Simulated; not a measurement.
Run report: KSbO₃, band-structure calculation

- system: KSbO₃ (10 atoms in the cell)
- method: DFT, r2SCAN+rVV10, plane waves, PAW, no spin polarisation

The structure derives from a Materials Project entry. The geometry comes from this level: r2scan-rvv10. Figures and captions count atoms from 1; the log counts them from 0 in places.

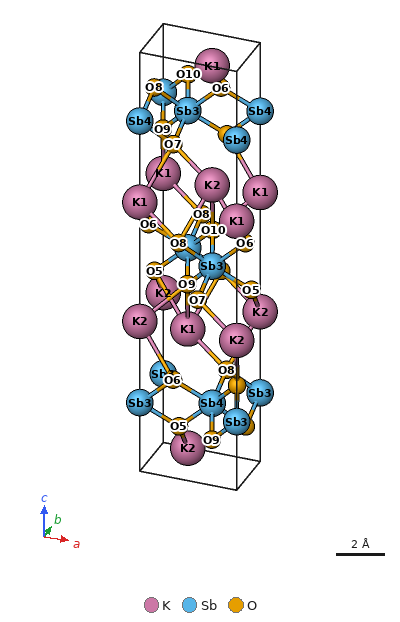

**Figure 1.** The structure as given in the input (ball-and-stick view of the cell 3 times as large as that of the calculation, set on its symmetry axes, seen slightly off an axis; atoms are numbered from 1 in the order of the input). An atom can appear more than once, as a periodic image.

Key numbers

```json
{"quantity": "outcome", "value": "converged"}
{"quantity": "space group (tolerance 0.01 Å)", "value": "R-3 (148)"}
{"quantity": "electrons treated", "value": "84"}
{"quantity": "free energy", "value": "−19489.9352 eV"}
{"quantity": "Fermi energy", "value": "7.029 eV"}
{"quantity": "gap on the k-point mesh", "value": "3.63 eV"}
{"quantity": "pressure", "value": "0.00 GPa"}
{"quantity": "largest force (length of the vector)", "value": "0.005 eV/Å"}
{"quantity": "hardware", "value": "4 threads of Intel Xeon (Granite Rapids), 32 GiB of memory available, shared host"}
{"quantity": "wall time", "value": "11 s (CPU time 43 s)"}
{"quantity": "peak memory", "value": "1.7 GiB"}
```

Spin-orbit coupling is left out, which matters for Sb.

Input file
```yaml
crystal:
  lattice:
    - [2.6907196889, 1.5534877367, 6.0491411283]
    - [-2.6907196889, 1.5534877367, 6.0491411283]
    - [0.0, -3.1069754734, 6.0491411283]
  atoms:
    - { symbol: K, position: [0.3576666606, 0.3576666606, 0.3576666606] }
    - { symbol: K, position: [0.6423333394, 0.6423333394, 0.6423333394] }
    - { symbol: Sb, position: [0.8361696988, 0.8361696988, 0.8361696988] }
    - { symbol: Sb, position: [0.1638303012, 0.1638303012, 0.1638303012] }
    - { symbol: O, position: [0.1682030433, 0.9622647901, 0.5576745755] }
    - { symbol: O, position: [0.8317969567, 0.0377352099, 0.4423254245] }
    - { symbol: O, position: [0.5576745755, 0.1682030433, 0.9622647901] }
    - { symbol: O, position: [0.4423254245, 0.8317969567, 0.0377352099] }
    - { symbol: O, position: [0.9622647901, 0.5576745755, 0.1682030433] }
    - { symbol: O, position: [0.0377352099, 0.4423254245, 0.8317969567] }
kpoints:
  mp_grid: { grid: [6, 6, 6] }
  band_path:
    path:
      - [0.0, 0.0, 0.0]
      - [-0.5, -0.5, -0.5]
      - [-0.5, -0.2106346925, -0.7893653075]
      - [-0.2106346925, 0.2106346925, -0.5]
      - [0.0, 0.0, -0.5]
      - [0.0, 0.3553173462, -0.3553173462]
      - [-0.3553173462, 0.0, -0.6446826538]
      - [-0.5, 0.0, -0.5]
    npoints: 1
hamiltonian:
  xc: r2scan
  dispersion: rvv10
scf:
  occupations: { method: fermi_dirac, width: 0.03 }
  n_extra_bands: 6
output:
  forces: true
  stress: true
  eigenvalues: true
  write_density: true
  write_potential: true
  elf: true
  volumetric_format: npy
```

Run as:
```bash
dft run input.yaml --threads 4 --pin off --max-ram 4608MiB --backend cpu --events-out ev --progress --plain --runs-dir out
```

Output
```
scf.n_extra_bands = 6 over 42 filled bands (N_el = 84.0): the run solves 48 bands
Engine: dft, x86_64-unknown-linux-gnu
Pseudopotentials: kind: paw
Pseudopotential: K, paw, valence charge 9, recommended cutoff 500 eV (meta_gga), K.paw
Pseudopotential: Sb, paw, valence charge 15, recommended cutoff 500 eV (meta_gga), Sb.paw
Pseudopotential: O, paw, valence charge 6, recommended cutoff 500 eV (meta_gga), O.paw
Functional definition: r2SCAN+rVV10
  parameter k0 = 0.174
  parameter k1 = 0.065
  parameter a1 = 4.9479
  exchange = r2scan_x(k0 = k0, k1 = k1, a1 = a1)
  correlation = r2scan_c + rvv10(11.95, 0.0093)
Crystal: 10 atoms, lattice volume = 151.712 Å³
Basis set: ecut = 500 eV, 3851 PW (Γ), exchange–correlation on 240×240×240 points (64 copies of the dense FFT grid, shifted against one another)
Bands: 48, of which v1, the nominal top of the filled ones, is band 42 counted from 1 (41 counted from 0)
Symmetry: 6 space group operations
Space group: R-3 (ITA 148), of the structure as read, at distance tolerance 5.3e-5 Å
k-points: 40 of 216
Non-local potential: K, projectors of the file, l = 0: 3, l = 1: 2, l = 2: 2
Non-local potential: Sb, projectors of the file, l = 0: 2, l = 1: 2, l = 2: 2, l = 3: 2
Non-local potential: O, projectors of the file, l = 0: 2, l = 1: 2, l = 2: 1
PAW form: soft (Blöchl's): semilocal exchange-correlation on the pseudo side does not see the compensation charge
rVV10 density: all electrons in the spheres
PAW frozen core: K, regenerated for the run's functional (the file was generated under x = pbe(κ = 0.804, μ = 0.2195149727645171), c = pbe(β = 0.06672455060314922))
PAW frozen core: Sb, regenerated for the run's functional (the file was generated under x = pbe(κ = 0.804, μ = 0.2195149727645171), c = pbe(β = 0.06672455060314922))
PAW frozen core: O, regenerated for the run's functional (the file was generated under x = pbe(κ = 0.804, μ = 0.2195149727645171), c = pbe(β = 0.06672455060314922))
PAW one-centre angular grid: K, 302 points (default); XC on 160 Gauss nodes
PAW one-centre angular grid: Sb, 590 points (default); XC on 160 Gauss nodes
PAW one-centre angular grid: O, 302 points (default); XC on 160 Gauss nodes
Initial density: superposition of atomic densities (neutral atoms: chi_scale 0, normalization atom), corrected by the library's trained network
Initial wavefunctions: pseudopotential atomic-orbital guess
Functional: x = r2scan, c = r2scan + rvv10(b = 11.95, C = 0.0093); τ floored in thin density (d = 2e-4 eV/Å³)
SCF iter   1: F=—  HF=-19489.730878 eV  |F-HF|=—  |Δ(HF+E_count)|=         —  Δρ=7.65e-3  dr2=7.17e-2  dr2_τ=4.02e-1  ethr=1.77e-3  ⟨swp⟩=8.5  Hψ=9243  notcnv=0  defer=6
preconditioner: auto → Resta (q_TF=auto, 2.472 Å⁻¹)  ε∞=2.8  [insulator: Δε(μ)=3.675 eV  Ē_g=20.852 eV  σ=0.030 eV  W_gap=1.00  n_scr=34 (ndim 8)  ℏωp=27.6 eV  f_vac=0.127  D(μ)=0.00/eV (n_scr^D=0)  ε∞_Penn≈2.8]
SCF iter   2: F=—  HF=-19489.936361 eV  |F-HF|=—  |Δ(HF+E_count)|=   2.05e-1  Δρ=4.59e-3  dr2=1.99e-2  dr2_τ=1.17e-3  ethr=8.54e-5  ⟨swp⟩=3.6  Hψ=3829  notcnv=0  defer=59
SCF iter   3: F=—  HF=-19489.935077 eV  |F-HF|=—  |Δ(HF+E_count)|=   1.28e-3  Δρ=6.50e-4  dr2=3.24e-4  dr2_τ=1.39e-4  ethr=2.37e-5  ⟨swp⟩=2.1  Hψ=2768  notcnv=0  defer=59
SCF iter   4: F=—  HF=-19489.935152 eV  |F-HF|=—  |Δ(HF+E_count)|=   7.50e-5  Δρ=1.80e-4  dr2=3.27e-5  dr2_τ=4.36e-6  ethr=3.85e-7  ⟨swp⟩=2.0  Hψ=3541  notcnv=0  defer=59
SCF iter   5: F=—  HF=-19489.935216 eV  |F-HF|=—  |Δ(HF+E_count)|=   6.34e-5  Δρ=7.29e-5  dr2=9.44e-6  dr2_τ=6.17e-7  ethr=3.89e-8  ⟨swp⟩=2.0  Hψ=3557  notcnv=0  defer=59
SCF iter   6: F=—  HF=-19489.935215 eV  |F-HF|=—  |Δ(HF+E_count)|=   9.67e-7  Δρ=1.79e-5  dr2=6.41e-7  dr2_τ=4.10e-8  ethr=1.12e-8  ⟨swp⟩=2.1  Hψ=2981  notcnv=0  defer=59
SCF iter   7: F=-19489.935215 eV  HF=-19489.935215 eV  |F-HF|=1.85e-8  |Δ(HF+E_count)|=   2.45e-7  Δρ=4.61e-6  dr2=5.96e-8  dr2_τ=1.18e-9  ethr=1.19e-10  ⟨swp⟩=16.2  Hψ=14599  notcnv=0
SCF 1 converged in 7 iterations: F = -19489.935215 eV  dr2 = 5.96e-8
  greatest PAW one-centre occupation: 0.995 electrons in one spin orbital (limit 2), on the Sb atom at site 3 (counted from 0), in its partial waves of l = 2
NSCF: frozen V_eff on 8 k-points
SCF converged after 7 iterations
Free energy (F): -19489.935215 eV
Harris-Foulkes:  -19489.935215 eV  (|F-HF|=1.85e-8)
Internal energy: -19489.935215 eV  (E = F + TS)
E sigma→0 (E₀):  -19489.935215 eV
Fermi energy:    7.029098 eV
--- Per-component energies (eV) ---
  E_band       = -665.464809
  E_kinetic    = 1989.278522
  E_local      = -7687.115104  (includes V_loc(G=0)·N_el)
  E_nonlocal   = 1055.024598
  E_hartree    = 3216.420978
  E_xc         = -957.622046
  E_vxc        = -1212.640303  (∫ρ·V_xc dr)
  E_paw        = -11759.914057  (= ΣΔE_a)
  E_vpaw       = -1319.482147  (= ΣTr[D̂ρ^β])
  E_aug_tail   = 0.004506  (compensation charges beyond the density's cutoff)
  E_vtau       = 76.612801  (kinetic-family band-sum trace: ∫τ·v_τ [+ j·A + Jᵃ·Aᵃ] dr)
  E_ewald      = -5346.440670
  E_core_change = 0.428058  (= ΣΔE_core)
  E_smearing   = -0.000000  (= −TS)
  E_closure    = 0.000000  (closes the sum)
  Σ components = -19489.935215   (vs F -19489.935215, Δ=0.00e0)
--- Forces (eV/Å), atoms counted from 1 ---
  atom   1  K      0.00000000     0.00000000     0.00062362
  atom   2  K     -0.00000000    -0.00000000    -0.00062362
  atom   3  Sb     0.00000000     0.00000000     0.00189472
  atom   4  Sb    -0.00000000    -0.00000000    -0.00189472
  atom   5  O      0.00326447    -0.00241907    -0.00342786
  atom   6  O     -0.00326447     0.00241907     0.00342786
  atom   7  O      0.00046274     0.00403665    -0.00342786
  atom   8  O     -0.00046274    -0.00403665     0.00342786
  atom   9  O     -0.00372721    -0.00161758    -0.00342786
  atom  10  O      0.00372721     0.00161758     0.00342786
  max |Σ_I F_I| component: 1.30e-18 eV/Å
--- Stress (GPa, compression-positive) ---
        0.016532       0.000010       0.000000
       -0.000010       0.016532      -0.000000
        0.000000      -0.000000      -0.045015
  P = ⅓ Tr σ = -0.0040 GPa (-0.040 kbar)
--- Band table (eV; the first three rows and the last of 40) ---
  k-point 0: bands = ["-23.3507", "-23.3507", "-23.2834", "-23.2834", "-23.1408", "-23.1114", "-23.1114", "-23.0823", "-23.0823", "-23.0630", "-22.9522", "-22.7685", "-14.3400", "-12.4286", "-12.3170", "-12.3170", "-11.1745", "-11.1745", "-5.9771", "-5.9771", "-5.5813", "-5.5501", "-5.3995", "-5.3995", "-3.5932", "-0.2441", "0.2823", "1.5578", "1.5578", "1.5699", "1.5699", "4.1169", "4.1169", "4.4667", "4.4677", "4.5734", "4.5734", "4.5917", "4.8391", "4.8391", "4.9511", "4.9511", "8.7794", "11.8686", "13.3833", "13.4813", "14.5760", "14.6233"]
  k-point 1: bands = ["-23.3710", "-23.3615", "-23.2700", "-23.2608", "-23.1434", "-23.1234", "-23.1178", "-23.0755", "-23.0730", "-23.0629", "-22.9412", "-22.7790", "-14.2491", "-12.4939", "-12.4284", "-12.2682", "-11.2326", "-11.1618", "-5.9889", "-5.9439", "-5.6058", "-5.5428", "-5.4125", "-5.3836", "-3.3496", "-0.3461", "0.3202", "1.5165", "1.5471", "1.6247", "1.8165", "3.6860", "4.0734", "4.2131", "4.4135", "4.5280", "4.5650", "4.6250", "4.8279", "4.8610", "4.9930", "5.0726", "9.2473", "11.8450", "13.4099", "13.6536", "14.0357", "14.5087"]
  k-point 2: bands = ["-23.3971", "-23.3778", "-23.2449", "-23.2271", "-23.1551", "-23.1456", "-23.1217", "-23.0713", "-23.0599", "-23.0584", "-22.9129", "-22.8066", "-14.0015", "-12.8913", "-12.4522", "-12.1199", "-11.3812", "-11.1470", "-6.0074", "-5.9087", "-5.6514", "-5.5183", "-5.4217", "-5.3558", "-2.7449", "-0.6934", "0.4922", "1.4203", "1.5736", "1.7195", "2.2086", "3.1771", "3.6204", "4.0432", "4.1793", "4.5528", "4.5762", "4.6288", "4.8667", "4.9556", "5.0387", "5.0942", "10.1745", "11.7101", "13.3612", "13.8320", "14.0433", "14.4793"]
  k-point 39: bands = ["-23.3507", "-23.3507", "-23.2834", "-23.2834", "-23.1403", "-23.1114", "-23.1114", "-23.0823", "-23.0823", "-23.0643", "-22.9505", "-22.7688", "-14.3758", "-12.3680", "-12.3148", "-12.3148", "-11.1814", "-11.1814", "-5.9348", "-5.9348", "-5.6349", "-5.5908", "-5.4242", "-5.4242", "-3.5964", "0.0301", "0.2997", "1.4440", "1.4440", "1.6079", "1.6079", "4.0320", "4.0486", "4.0486", "4.3335", "4.5497", "4.5497", "4.6492", "4.9708", "4.9708", "5.0054", "5.0054", "9.4313", "11.6215", "12.4671", "14.1046", "14.5709", "14.5709"]
```

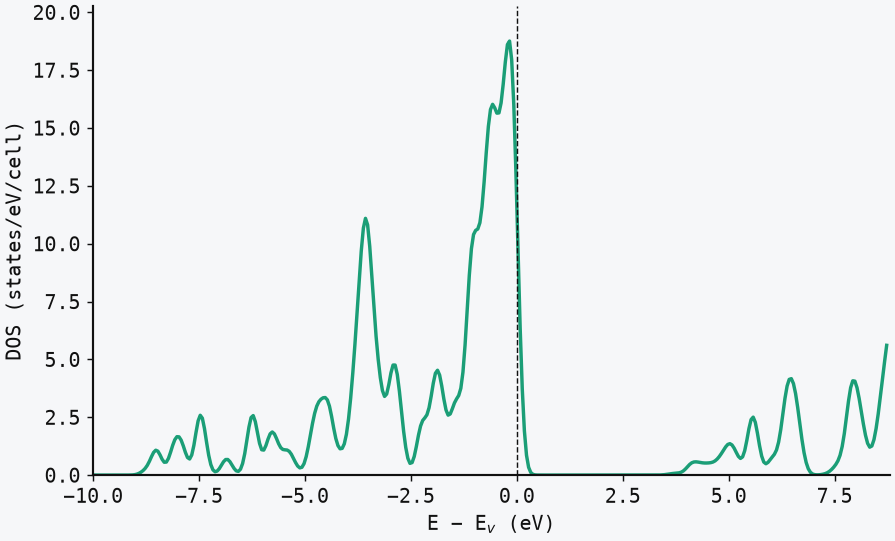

**Figure 2.** Density of states (the curve is built from the levels of the k mesh with Gaussians 0.3 eV wide, which also blur the band edges), with energies from the valence-band top. There is a gap of 3.63 eV on the k-point mesh. Small ripples come from the finite k-point mesh.

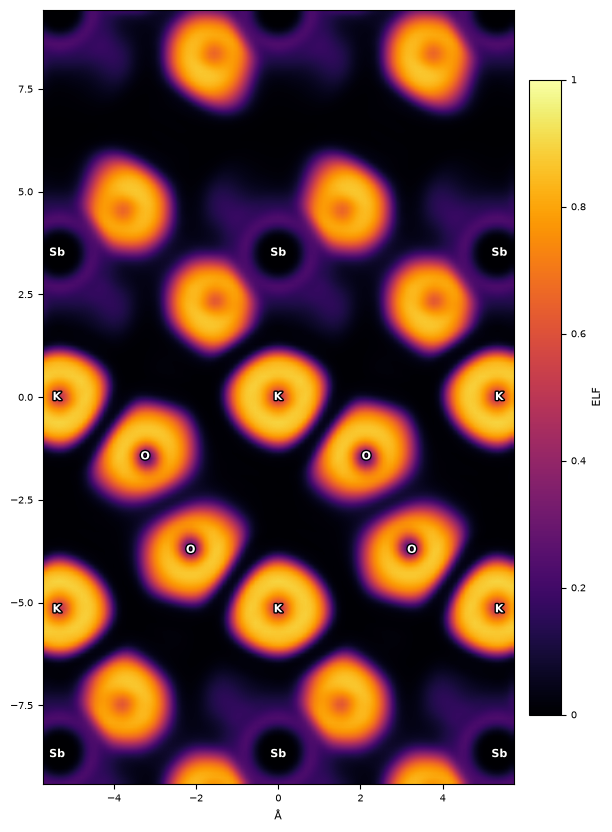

**Figure 3.** ELF on the (100) plane of the conventional cell. Atoms in the plane: K, Sb and O. K–O (2.58 Å): the ELF is about 0.05 at the midpoint, which marks ionic bonding with no shared pair. The strong features right at K lie inside the PAW spheres (semicore, d or f shells) and say nothing about bonding. The fields are those of the smooth PAW valence density.

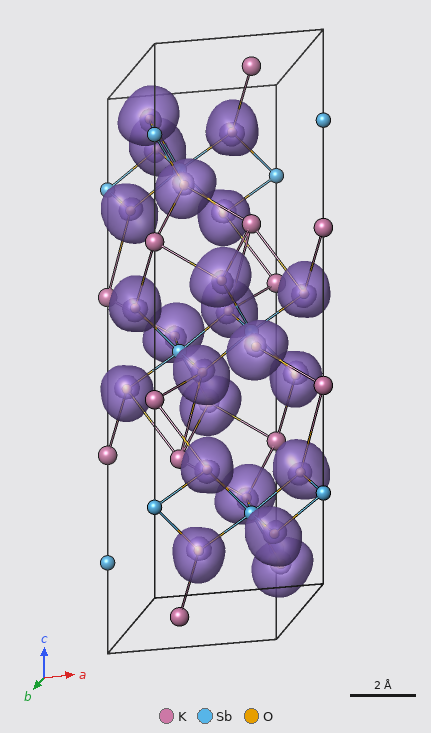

**Figure 4.** Isosurface of the ELF at 0.7 (purple), seen at an oblique angle. Only the valence region is drawn (cores and ρ < 0.01 e/Å³ removed). Sticks mark near contacts. The outline is the cell set on symmetry axes. Values along some short contacts: Sb–O (1.99 Å): the ELF is about 0.35 at the midpoint. K–O (2.58 Å): the ELF is about 0.05 at the midpoint, which marks a closed-shell, largely ionic contact.
